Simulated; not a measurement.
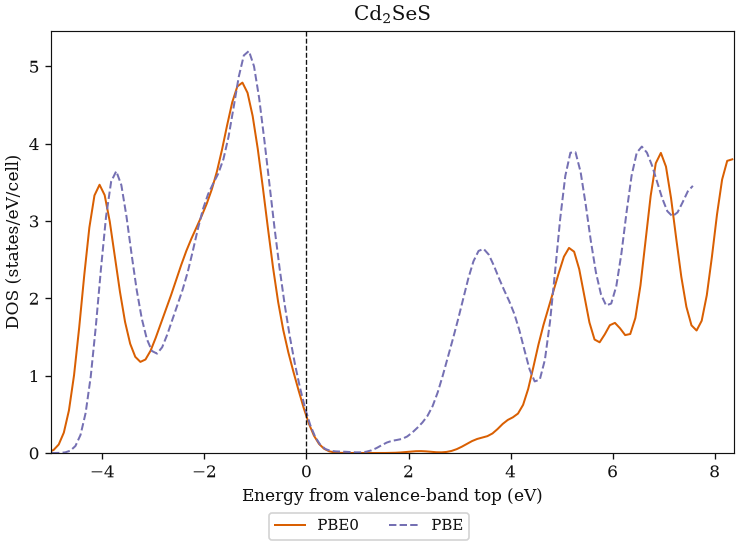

Total densities of states of Cd$_{2}$SeS, space group P3m1, 4 atoms in the cell (a = 4.298 Å, c = 7.008 Å (hexagonal axes)), by two methods on the same cell. The DOS curves are built from the levels of the k mesh with Gaussians 0.55 eV wide, which also blur the band edges; ripples of that width can come from the mesh. Each is counted from its own valence-band top.

**What changes from one method to the other?**

PBE0 gives a gap of 2.24 eV and PBE gives a gap of 0.68 eV.

Settings. PBE0: built-in PAW, no spin polarisation, no spin-orbit coupling, 6×6×4 k mesh, 420 eV cutoff, Fermi-Dirac smearing of 0.05 eV. PBE: built-in PAW, no spin polarisation, no spin-orbit coupling, 7×7×4 k mesh, 420 eV cutoff, Fermi-Dirac smearing of 0.05 eV.

Gaps are the smallest over all k points computed. Spin-orbit coupling is left out, which matters for Se. The cell comes from a database of computed structures, and whether it is the stable form of this composition wasn't checked. LDA, GGA and most meta-GGA functionals understate gaps. PBE0: the PAW data sets were made with another functional.

Wall-clock times with 4 atoms in the input: PBE band structure, 23 s on one thread of Intel Xeon at 2.3 GHz; PBE0 band structure, 1.9 min on one NVIDIA H100 GPU, with 2 threads of AMD EPYC 7R13 (Zen 3). Each time covers all that its run computed. The hosts were shared, and the program was a development build.
